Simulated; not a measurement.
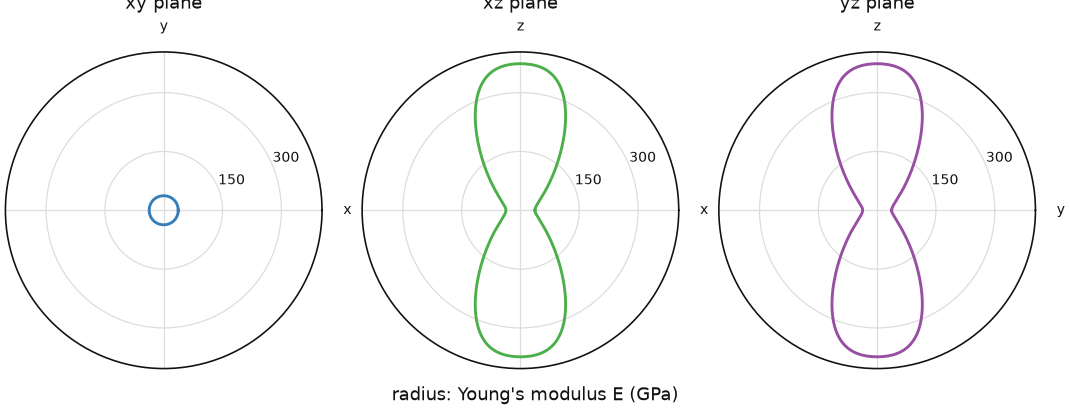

The figure shows the Young's modulus as a function of direction in the xy, xz and yz planes for MgO, space group P6_3/mmc (No. 194).

Structure:
```
CELL_PARAMETERS angstrom
3.36164 0.00000 0.00000
-1.68082 2.91127 0.00000
0.00000 0.00000 4.06278
ATOMIC_POSITIONS crystal
Mg 0.66667 0.33333 0.75000
Mg 0.33333 0.66667 0.25000
O 0.66667 0.33333 0.25000
O 0.33333 0.66667 0.75000
```

Method: elastic stress-strain coefficients at zero temperature from small strains of the given cell, Voigt order xx yy zz yz xz xy, Cartesian axes of the cell vectors; plane waves with PAW datasets, Γ-centred k mesh. Level: PBE, no spin polarisation.

wave cutoff 420 eV; k mesh 12×12×6; occupations fixed; ions relaxed; strain amplitude 0.002.

This calculation gives: bulk modulus 207.9 GPa, shear modulus 53.1 GPa, least Young's modulus over all directions 37.0 GPa and largest 373.8 GPa.

Now the cell is expanded by 10.2 % in volume, to 10.96 Å³/atom, with its shape relaxed. The second calculation uses k mesh 6×6×6. How do these quantities change?

The bulk modulus falls from 207.9 to 144.1 GPa (−31 %), the shear modulus rises from 53.1 to 62.0 GPa (+17 %), the least Young's modulus over all directions rises from 37.0 to 90.0 GPa (+143 %) and the largest falls from 373.8 to 242.7 GPa (−35 %). The shift of the bulk modulus amounts to a pressure derivative K′ = −d ln K/d ln V of 3.76.

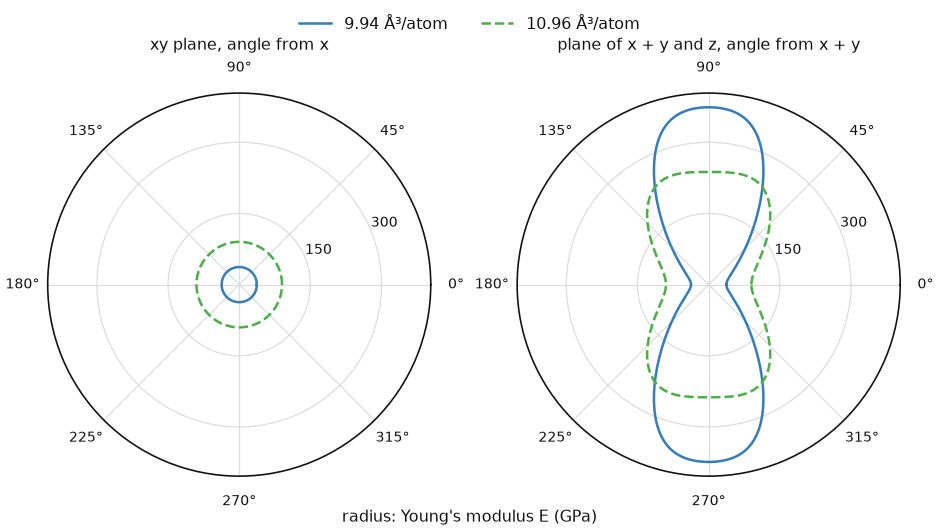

The two results together.

Cost: of two timed runs behind this (PBE elastic-constant; inputs of 4 atoms), the shorter took 27 s of wall time and the longer 75 s, on one thread of Intel Xeon Platinum 8488C (Sapphire Rapids). Launch command: `dft run input.yaml --threads 1 --pin off --max-ram 3072MiB --backend cpu --events-out ev --progress --plain --runs-dir out`. The hosts were shared with other jobs. The program was a development build.
